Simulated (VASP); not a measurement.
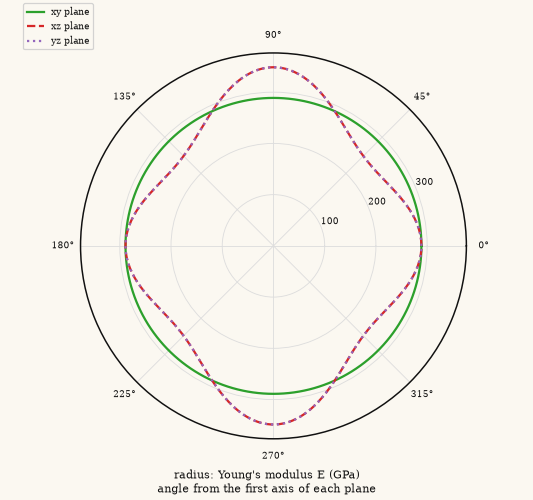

Plotted: Young's modulus as a function of direction in the xy, xz and yz planes.

Computed with VASP 6.6.1: plane-wave DFT, no spin polarisation; elastic constants in Voigt order on the axes of the given cell. Level: PBEsol.

**For which of these solids was it computed?**
A. KI, Fm-3m (No. 225), 43.2 Å³/atom
B. AgCl, Fm-3m (No. 225), 20.2 Å³/atom
C. GaN, P6_3mc (No. 186), 11.3 Å³/atom
D. BN, F-43m (No. 216), 5.9 Å³/atom

C, GaN: E along x, y, z: 289, 289, 349 GPa. The others give: AgCl, E along x, y, z: 43.5, 43.5, 43.5 GPa; BN, E along x, y, z: 723, 723, 723 GPa; KI, E along x, y, z: 29, 29, 29 GPa.

Time and hardware: 4 timed runs behind this (PBEsol elastic-constant; inputs of 2 to 4 atoms) took 4.6 to 12 min of wall time each, on 1 to 4 MPI ranks of various Intel Xeon processors. The hosts were shared, so the times are rough.
